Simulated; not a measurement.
**Geometry relaxation, with input and output: VO₂ (part 1 of 3)**

- system: VO₂ (C2/m, 12 atoms in the cell)
- method: DFT, PBE, plane-wave PAW, default files, scalar-relativistic, spin-polarised

Its volume is 0.98 times that of the source entry. It belongs to a series of runs on one base structure; here: volume scaled by 0.98, ions relaxed. Figures and captions count atoms from 1; the log counts them from 0 in places.

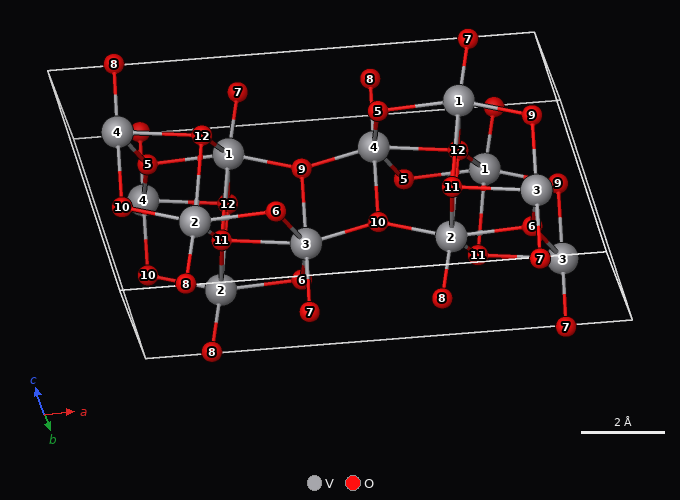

**Figure 1.** The structure as given in the input (ball-and-stick view of the cell 2 times as large as that of the calculation, set on its symmetry axes, seen at an oblique angle; atoms are numbered from 1 in the order of the input).

## Input file
```yaml
crystal:
  lattice:
    - [5.9746296561, -1.8341070091, 0.0]
    - [5.9746296561, 1.8341070091, 0.0]
    - [-1.7684109888, 0.0, 6.1268035923]
  atoms:
    - { symbol: V, position: [0.8039411142, 0.8039411142, 0.7220041174], spin: 1.0 }
    - { symbol: V, position: [0.1960588858, 0.1960588858, 0.2779958826], spin: 1.0 }
    - { symbol: V, position: [0.9005390809, 0.9005390809, 0.2973193573], spin: 1.0 }
    - { symbol: V, position: [0.0994609191, 0.0994609191, 0.7026806427], spin: 1.0 }
    - { symbol: O, position: [0.6349626456, 0.6349626456, 0.7046689669] }
    - { symbol: O, position: [0.3650373544, 0.3650373544, 0.2953310331] }
    - { symbol: O, position: [0.8627947944, 0.8627947944, 0.9933525006] }
    - { symbol: O, position: [0.1372052056, 0.1372052056, 0.0066474994] }
    - { symbol: O, position: [0.9407217079, 0.9407217079, 0.6319640941] }
    - { symbol: O, position: [0.0592782921, 0.0592782921, 0.3680359059] }
    - { symbol: O, position: [0.7334699262, 0.7334699262, 0.3421015627] }
    - { symbol: O, position: [0.2665300738, 0.2665300738, 0.6578984373] }
magnetization:
  spin_polarized: true
kpoints:
  mp_grid: { grid: [10, 10, 6] }
scf:
  occupations: { method: fermi_dirac, width: 0.05 }
hamiltonian:
  xc: pbe
  pseudopotentials: { kind: paw }
output:
  forces: true
  stress: true
  populations: true
  efg:
    quadrupole_moments_barn: { V: -0.052, O: -0.02558 }
    contact_densities: true
  write_density: true
  write_potential: true
  elf: true
  volumetric_format: npy
relax:
  f_tol: 0.02
  max_steps: 60
```

Hardware: 4 threads of AMD EPYC (Zen 5), 64 GiB of memory available, shared host.

Launch command:
```bash
dft run input.yaml --threads 4 --pin off --max-ram 8192MiB --backend cpu --events-out ev --progress --plain --runs-dir out
```

## Output
```
Warning: output.stress: scf.convergence.dr2_threshold = 1e-7 eV (the SCF's general default) is looser than the 1.2e-9 eV advised for a printed stress (1e-10 eV for each atom of the cell: 12). What an SCF threshold leaves in a stress goes as its square root, and in the free energy as the threshold itself, and one threshold admits the most on a small cell: of the crystals measured, under no hybrid functional and no lock of the moments, on runs that ended without the residual-converged pass, on stresses that held no estimate of that error, the worst erred by over 100 MPa in a component at 1e-7 eV an atom and by under 5 at 1e-10. Every solve of this run answers to scf.convergence.dr2_threshold, and the tensor of one is reported: a single SCF on the reported geometry and on this run's grids (its basis.xc_grid and basis.ecutrho_ratio typed), with scf.convergence.dr2_threshold at 1.2e-9 eV or tighter, prints it and tightens no other solve. Else set scf.convergence.dr2_threshold to 1.2e-9 eV or tighter. The threshold is an SCF's pass mark: one that does not reach it within its budget of iterations ends unconverged, or closes short of it on a stop that the run arms, and scf.convergence.dr2_threshold's page says what that costs each kind of run
Engine: dft, x86_64-unknown-linux-gnu
Pseudopotentials: kind: paw
Pseudopotential: V, paw, valence charge 13, recommended cutoff 420 eV (normal), V.paw
Pseudopotential: O, paw, valence charge 6, recommended cutoff 420 eV (normal), O.paw
Functional definition: PBE
  parameter kappa = 0.804
  parameter beta = 0.06672455060314922
  exchange = pbe_x(kappa = kappa, mu = beta*pi^2/3)
  correlation = pbe_c(beta = beta)
Crystal: 12 atoms, lattice volume = 134.276 Å³
Basis set: ecut = 420 eV, 2639 PW (Γ), exchange–correlation on 90×90×90 points (8 copies of the dense FFT grid, shifted against one another)
Bands: 64, of which v1, the nominal top of the filled ones, is band 50 counted from 1 (49 counted from 0)
Symmetry: 4 space group operations
Space group: C2/m (ITA 12), of the structure as read, at distance tolerance 5.1e-5 Å
Magnetic group: BNS 12.58 (UNI 65), of the structure as read, at distance tolerance 5.1e-5 Å
k-points: 172 of 600
Non-local potential: V, projectors of the file, l = 0: 3, l = 1: 2, l = 2: 3, l = 3: 1
Non-local potential: O, projectors of the file, l = 0: 2, l = 1: 2, l = 2: 1
PAW form: soft (Blöchl's): semilocal exchange-correlation on the pseudo side does not see the compensation charge
PAW one-centre angular grid: V, 590 points (default); XC on 64 Gauss nodes
PAW one-centre angular grid: O, 110 points (default); XC on 64 Gauss nodes
Initial density: superposition of atomic densities (chi_scale 0.1, normalization cell, long waves kept (reshape's long-wave potential 0.09 eV rms))
Starting moments: Σ|m| = 4 μB on 4 of 12 sites
Initial wavefunctions: pseudopotential atomic-orbital guess
Functional: x = pbe(κ = 0.804, μ = 0.2195149727645171), c = pbe(β = 0.06672455060314922)
SCF iter   1: F=—  HF=-16198.725504 eV  |F-HF|=—  |Δ(HF+E_count)|=         —  Δρ=3.36e-2 (↑3.36e-2 ↓3.21e-2)  dr2=5.01e0  dr2_m=3.09e-1  M=3.976 μB ∫|m|=4.432 μB  β_m=0.30  ethr=3.10e-3  ⟨swp⟩=5.6  Hψ=74481  notcnv=0  defer=1
Mixer restart at iter 1: flushing history
preconditioner: auto → Kerker (q_TF=auto, 2.598 Å⁻¹)  [metal: Δε(μ)=0.000 eV  Ē_g=10.159 eV  σ=0.050 eV  W_gap=0.00  n_scr=40 (ndim 8)  ℏωp=26.4 eV  f_vac=0.050  D(μ)=6.84/eV (n_scr^D=60)]
spin=Collinear: Kerker preconditioning applied to the charge; magnetization (m = ρ↑ − ρ↓) channel mixes plain (no charge-response kernel on spin).
SCF iter   2: F=—  HF=-16197.503981 eV  |F-HF|=—  |Δ(HF+E_count)|=    1.22e0  Δρ=2.61e-2 (↑2.61e-2 ↓2.15e-2)  dr2=2.98e0  dr2_m=1.80e-1  M=3.994 μB ∫|m|=4.551 μB  β_m=0.57  ethr=3.10e-3  ⟨swp⟩=2.0  Hψ=29025  notcnv=0  defer=625
SCF iter   3: F=—  HF=-16198.012755 eV  |F-HF|=—  |Δ(HF+E_count)|=   5.09e-1  Δρ=1.01e-2 (↑1.01e-2 ↓9.37e-3)  dr2=1.03e0  dr2_m=1.65e-2  M=4.000 μB ∫|m|=4.771 μB  β_m=0.70  ethr=2.98e-3  ⟨swp⟩=2.0  Hψ=34641  notcnv=0  defer=625
SCF iter   4: F=—  HF=-16197.736460 eV  |F-HF|=—  |Δ(HF+E_count)|=   2.76e-1  Δρ=4.73e-3 (↑4.73e-3 ↓4.39e-3)  dr2=2.91e-1  dr2_m=1.47e-3  M=4.000 μB ∫|m|=4.923 μB  β_m=0.85  ethr=1.03e-3  ⟨swp⟩=3.0  Hψ=40920  notcnv=0  defer=691
SCF iter   5: F=—  HF=-16197.758497 eV  |F-HF|=—  |Δ(HF+E_count)|=         —  Δρ=4.36e-3 (↑4.36e-3 ↓2.92e-3)  dr2=1.00e-1  dr2_m=1.53e-3  M=4.000 μB ∫|m|=4.913 μB  β_m=0.85  ethr=2.91e-4  ⟨swp⟩=2.1  Hψ=34647  notcnv=0  defer=691
Mixer restart at iter 5: flushing history
SCF iter   6: F=—  HF=-16197.781207 eV  |F-HF|=—  |Δ(HF+E_count)|=   2.27e-2  Δρ=2.24e-3 (↑2.24e-3 ↓1.86e-3)  dr2=4.19e-2  dr2_m=4.46e-4  M=4.000 μB ∫|m|=4.909 μB  β_m=0.85  ethr=1.00e-4  ⟨swp⟩=2.0  Hψ=36961  notcnv=0  defer=691
SCF iter   7: F=—  HF=-16197.788868 eV  |F-HF|=—  |Δ(HF+E_count)|=   7.66e-3  Δρ=1.25e-3 (↑1.25e-3 ↓9.39e-4)  dr2=2.27e-2  dr2_m=1.87e-4  M=4.000 μB ∫|m|=4.903 μB  β_m=0.92  ethr=4.19e-5  ⟨swp⟩=2.5  Hψ=38468  notcnv=0  defer=677
SCF iter   8: F=—  HF=-16197.795696 eV  |F-HF|=—  |Δ(HF+E_count)|=   6.83e-3  Δρ=7.13e-4 (↑7.13e-4 ↓5.07e-4)  dr2=5.78e-3  dr2_m=6.65e-5  M=4.000 μB ∫|m|=4.896 μB  β_m=0.95  ethr=2.27e-5  ⟨swp⟩=2.0  Hψ=34298  notcnv=0  defer=677
SCF iter   9: F=—  HF=-16197.797362 eV  |F-HF|=—  |Δ(HF+E_count)|=   1.67e-3  Δρ=5.35e-4 (↑5.35e-4 ↓1.93e-4)  dr2=1.19e-3  dr2_m=7.31e-5  M=4.000 μB ∫|m|=4.893 μB  β_m=0.91  ethr=5.78e-6  ⟨swp⟩=2.0  Hψ=35180  notcnv=0  defer=682
SCF iter  10: F=—  HF=-16197.797533 eV  |F-HF|=—  |Δ(HF+E_count)|=   1.71e-4  Δρ=3.44e-4 (↑3.44e-4 ↓1.68e-4)  dr2=3.22e-4  dr2_m=2.30e-5  M=4.000 μB ∫|m|=4.891 μB  β_m=0.95  ethr=1.19e-6  ⟨swp⟩=2.0  Hψ=31125  notcnv=0  defer=679
SCF iter  11: F=—  HF=-16197.797668 eV  |F-HF|=—  |Δ(HF+E_count)|=   1.35e-4  Δρ=1.51e-4 (↑1.51e-4 ↓7.40e-5)  dr2=7.75e-5  dr2_m=4.45e-6  M=4.000 μB ∫|m|=4.892 μB  β_m=0.98  ethr=3.22e-7  ⟨swp⟩=2.0  Hψ=30502  notcnv=0  defer=681
SCF iter  12: F=—  HF=-16197.797679 eV  |F-HF|=—  |Δ(HF+E_count)|=   1.07e-5  Δρ=7.50e-5 (↑7.50e-5 ↓3.76e-5)  dr2=1.80e-5  dr2_m=1.49e-6  M=4.000 μB ∫|m|=4.892 μB  β_m=0.99  ethr=7.75e-8  ⟨swp⟩=2.0  Hψ=31070  notcnv=0  defer=681
SCF iter  13: F=—  HF=-16197.797686 eV  |F-HF|=—  |Δ(HF+E_count)|=   6.97e-6  Δρ=6.32e-5 (↑6.32e-5 ↓1.87e-5)  dr2=1.06e-5  dr2_m=8.53e-7  M=4.000 μB ∫|m|=4.892 μB  β_m=0.99  ethr=1.80e-8  ⟨swp⟩=2.0  Hψ=30023  notcnv=0  defer=682
SCF iter  14: F=—  HF=-16197.797686 eV  |F-HF|=—  |Δ(HF+E_count)|=   3.60e-7  Δρ=4.27e-5 (↑4.27e-5 ↓6.83e-6)  dr2=3.45e-6  dr2_m=5.40e-7  M=4.000 μB ∫|m|=4.892 μB  β_m=1.00  ethr=1.06e-8  ⟨swp⟩=2.0  Hψ=37417  notcnv=0  defer=681
SCF iter  15: F=—  HF=-16197.797687 eV  |F-HF|=—  |Δ(HF+E_count)|=   9.73e-7  Δρ=7.51e-5 (↑7.51e-5 ↓1.27e-5)  dr2=1.59e-5  dr2_m=1.27e-6  M=4.000 μB ∫|m|=4.892 μB  β_m=1.00  ethr=3.45e-9  ⟨swp⟩=1.9  Hψ=23099  notcnv=0  defer=681
SCF iter  16: F=-16197.797686 eV  HF=-16197.797686 eV  |F-HF|=4.01e-7  |Δ(HF+E_count)|=   8.70e-7  Δρ=1.16e-5 (↑1.16e-5 ↓3.26e-6)  dr2=4.24e-7  dr2_m=2.62e-8  M=4.000 μB ∫|m|=4.892 μB  ethr=3.45e-9  ⟨swp⟩=7.0  Hψ=134409  notcnv=0
SCF 1 converged in 16 iterations: F = -16197.797686 eV  dr2 = 4.24e-7
  greatest PAW one-centre occupation: 1.000 electrons in one spin orbital (limit 2), on the V atom at site 1 (counted from 0), in its partial waves of l = 0
relax step   1: F+E_penalty+E_count = -16197.79768603 eV  Δ(F+E_penalty+E_count) = +0.000e0 eV  max|allowed force component| = 2.278e-1 eV/Å  Δτ_max = 0.0000 Å  (16 SCF iters, dr2 threshold 1.00e-5 eV, accepted)
Initial density: handed on by an earlier stage of this run
Starting moments: Σ|m| = 4 μB on 4 of 12 sites; this step starts from the density that it was given
Initial wavefunctions: those handed on with the density
iter 1 solved again at ethr=2.48e-7 eV; its pass at ethr=3.10e-3 eV (dr2=2.48e-4 eV) is discarded
SCF iter   1: F=—  HF=-16197.799843 eV  |F-HF|=—  |Δ(HF+E_count)|=         —  Δρ=4.49e-4 (↑4.49e-4 ↓2.77e-4)  dr2=2.51e-4  dr2_m=8.63e-5  M=4.000 μB ∫|m|=4.894 μB  β_m=0.65  ethr=2.48e-7  ⟨swp⟩=2.0  Hψ=62062  notcnv=0  defer=704
preconditioner: auto → Kerker (q_TF=auto, 2.288 Å⁻¹)  [metal: Δε(μ)=0.003 eV  Ē_g=9.726 eV  σ=0.050 eV  W_gap=0.01  n_scr=28 (ndim 8)  ℏωp=26.4 eV  f_vac=0.129  D(μ)=4.90/eV (n_scr^D=38)]
spin=Collinear: Kerker preconditioning applied to the charge; magnetization (m = ρ↑ − ρ↓) channel mixes plain (no charge-response kernel on spin).
SCF iter   2: F=—  HF=-16197.799844 eV  |F-HF|=—  |Δ(HF+E_count)|=   9.43e-7  Δρ=1.52e-4 (↑1.52e-4 ↓1.27e-4)  dr2=4.34e-5  dr2_m=7.01e-6  M=4.000 μB ∫|m|=4.894 μB  β_m=0.51  ethr=2.48e-7  ⟨swp⟩=2.2  Hψ=34766  notcnv=0  defer=705
SCF iter   3: F=—  HF=-16197.799908 eV  |F-HF|=—  |Δ(HF+E_count)|=   6.42e-5  Δρ=7.83e-5 (↑7.83e-5 ↓6.92e-5)  dr2=1.44e-5  dr2_m=1.87e-6  M=4.000 μB ∫|m|=4.894 μB  β_m=0.73  ethr=4.34e-8  ⟨swp⟩=2.0  Hψ=31370  notcnv=0  defer=705
SCF iter   4: F=—  HF=-16197.799960 eV  |F-HF|=—  |Δ(HF+E_count)|=   5.19e-5  Δρ=5.62e-5 (↑5.62e-5 ↓3.63e-5)  dr2=1.48e-5  dr2_m=4.06e-7  M=4.000 μB ∫|m|=4.894 μB  β_m=0.86  ethr=1.44e-8  ⟨swp⟩=2.1  Hψ=38697  notcnv=0  defer=704
SCF iter   5: F=—  HF=-16197.799975 eV  |F-HF|=—  |Δ(HF+E_count)|=   1.45e-5  Δρ=4.53e-5 (↑4.53e-5 ↓2.59e-5)  dr2=1.14e-5  dr2_m=3.04e-7  M=4.000 μB ∫|m|=4.894 μB  β_m=0.93  ethr=1.44e-8  ⟨swp⟩=2.0  Hψ=31150  notcnv=0  defer=704
SCF iter   6: F=—  HF=-16197.799975 eV  |F-HF|=—  |Δ(HF+E_count)|=   5.19e-7  Δρ=2.73e-5 (↑2.73e-5 ↓2.26e-5)  dr2=3.04e-6  dr2_m=8.11e-8  M=4.000 μB ∫|m|=4.894 μB  β_m=0.87  ethr=1.14e-8  ⟨swp⟩=2.0  Hψ=39495  notcnv=0  defer=704
SCF iter   7: F=—  HF=-16197.799975 eV  |F-HF|=—  |Δ(HF+E_count)|=   1.16e-7  Δρ=1.74e-5 (↑1.74e-5 ↓7.41e-6)  dr2=4.91e-7  dr2_m=8.34e-8  M=4.000 μB ∫|m|=4.894 μB  β_m=0.88  ethr=3.04e-9  ⟨swp⟩=2.0  Hψ=32110  notcnv=0  defer=704
SCF iter   8: F=—  HF=-16197.799976 eV  |F-HF|=—  |Δ(HF+E_count)|=   6.59e-7  Δρ=4.60e-6 (↑4.60e-6 ↓2.57e-6)  dr2=9.35e-8  dr2_m=5.35e-9  M=4.000 μB ∫|m|=4.894 μB  β_m=0.94  ethr=4.91e-10  ⟨swp⟩=2.0  Hψ=39480  notcnv=0  defer=704
SCF iter   9: F=-16197.799975 eV  HF=-16197.799976 eV  |F-HF|=6.27e-7  |Δ(HF+E_count)|=   1.12e-7  Δρ=1.46e-5 (↑1.46e-5 ↓4.14e-6)  dr2=6.87e-7  dr2_m=4.65e-8  M=4.000 μB ∫|m|=4.894 μB  ethr=9.35e-11  ⟨swp⟩=6.0  Hψ=129165  notcnv=0
SCF 2 converged in 9 iterations: F = -16197.799975 eV  dr2 = 6.87e-7
[... from here on the iterations of each SCF are left out, up to the last one ...]
relax step   2: F+E_penalty+E_count = -16197.79997514 eV  Δ(F+E_penalty+E_count) = -2.289e-3 eV  max|allowed force component| = 1.377e-1 eV/Å  Δτ_max = 0.0041 Å  (9 SCF iters, dr2 threshold 3.24e-6 eV, accepted)
preconditioner: auto → Kerker (q_TF=auto, 2.288 Å⁻¹)  [metal: Δε(μ)=0.001 eV  Ē_g=9.715 eV  σ=0.050 eV  W_gap=0.00  n_scr=28 (ndim 8)  ℏωp=26.4 eV  f_vac=0.129  D(μ)=4.82/eV (n_scr^D=36)]
spin=Collinear: Kerker preconditioning applied to the charge; magnetization (m = ρ↑ − ρ↓) channel mixes plain (no charge-response kernel on spin).
SCF 3 converged in 9 iterations: F = -16197.801288 eV  dr2 = 1.10e-6
relax step   3: F+E_penalty+E_count = -16197.80128845 eV  Δ(F+E_penalty+E_count) = -1.313e-3 eV  max|allowed force component| = 2.823e-2 eV/Å  Δτ_max = 0.0063 Å  (9 SCF iters, dr2 threshold 1.18e-6 eV, accepted)
preconditioner: auto → Kerker (q_TF=auto, 2.289 Å⁻¹)  [metal: Δε(μ)=0.003 eV  Ē_g=9.719 eV  σ=0.050 eV  W_gap=0.02  n_scr=28 (ndim 8)  ℏωp=26.4 eV  f_vac=0.129  D(μ)=4.81/eV (n_scr^D=36)]
spin=Collinear: Kerker preconditioning applied to the charge; magnetization (m = ρ↑ − ρ↓) channel mixes plain (no charge-response kernel on spin).
SCF 4 converged in 11 iterations: F = -16197.801380 eV  dr2 = 3.88e-8
relax step   4: F+E_penalty+E_count = -16197.80137964 eV  Δ(F+E_penalty+E_count) = -9.119e-5 eV  max|allowed force component| = 4.091e-2 eV/Å  Δτ_max = 0.0069 Å  (11 SCF iters, accepted)
```

The run behind this (12 atoms in its input) needed 1.8 min of wall time on 4 threads of AMD EPYC 9R45 (Zen 5). The machine was shared, so the time is rough. The program was a development build.
